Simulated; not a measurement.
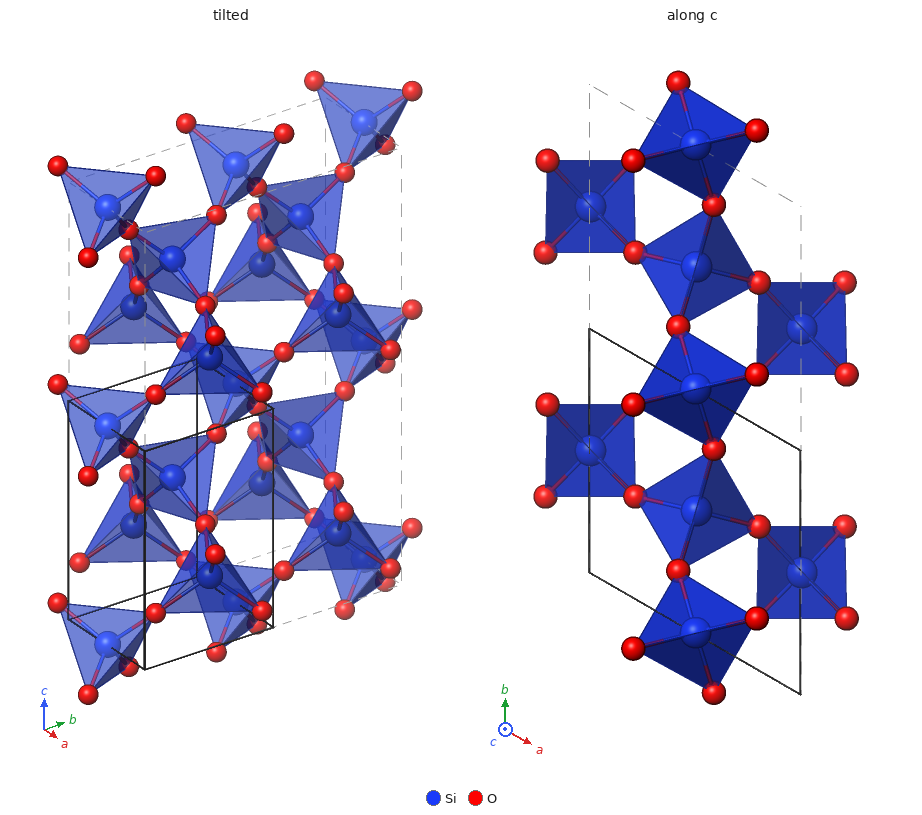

An orthographic polyhedral view of the structure, slightly off an axis and along the c axis. The solid box is one unit cell, and 1×2×2 cells are shown. A few atoms beyond the faces are included.

SiO2, a = 5.04 Å, b = 5.04 Å, c = 5.52 Å, α = 90.00°, β = 90.00°, γ = 120.00°.

The calculation used DFT LDA, scalar-relativistic, plane waves, PAW, with a kinetic-energy cutoff of 420 eV, k-points on a 6×6×4 grid, Gaussian smearing of 0.05 eV, no spin polarisation.

**What does the calculation say: metal or gapped?**

An insulator at this level, with a gap of 5.50 eV on the k-mesh (the true edges may lie between mesh points, so the gap can be somewhat smaller).

**State the hydrostatic pressure.**

The computed pressure is -0.1 GPa, close to zero.

The model was built from a structure listed in the Materials Project. The cell was then strained or its atoms displaced on purpose. The program was used for an electronic-structure calculation on it.

A run of the LDA single point behind this (9 atoms in its input) took 13 s on 2 threads of AMD EPYC (Zen 3), with a peak memory of 0.36 GiB. Launch command: `dft run input.yaml --threads 2 --pin off --max-ram 5120MiB --backend cpu --events-out ev --progress --plain --runs-dir out`. The host was shared, and the program was a development build.
